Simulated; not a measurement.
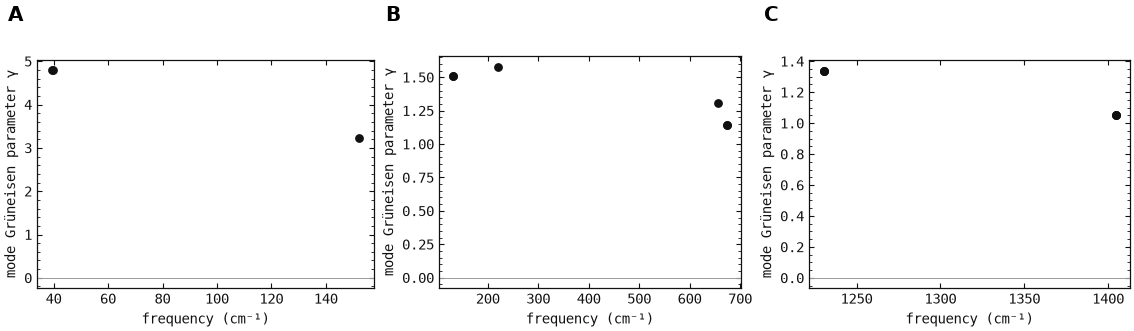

Each panel shows the mode Grüneisen parameters against frequency for one of these solids: Au, P6_3/mmc (No. 194), 16.6 Å³/atom; Ta₂C, P-3m1 (No. 164), 13.4 Å³/atom; VH₂, Fm-3m (No. 225), 5.9 Å³/atom.

How it was computed, with an electronic-structure code: mode Grüneisen parameters, minus d ln(frequency) over d ln(volume), from cells at 0.98 and 1.02 times the rest volume with shape and atoms relaxed, modes matched by rank; plane waves with PAW datasets, Γ-centred k mesh. Level: LDA, no spin polarisation.

**Which panel belongs to which solid?**

A is Au (modes from 39.5 to 152.1 cm⁻¹); B is Ta₂C (modes from 130.3 to 674.0 cm⁻¹); C is VH₂ (modes from 1230.3 to 1404.4 cm⁻¹).

For Au, limits of the calculation: metal sensitive to the k mesh.

For Ta₂C, limits of the calculation: metal sensitive to the k mesh.

For VH₂, limits of the calculation: metal sensitive to the k mesh.

Timing: 18 timed runs behind this took 2.7 s to 5.4 min of wall time each (median 78 s), on one thread of Arm Neoverse V1 or Arm Neoverse V2. The hosts were shared with other jobs. The program was a development build.
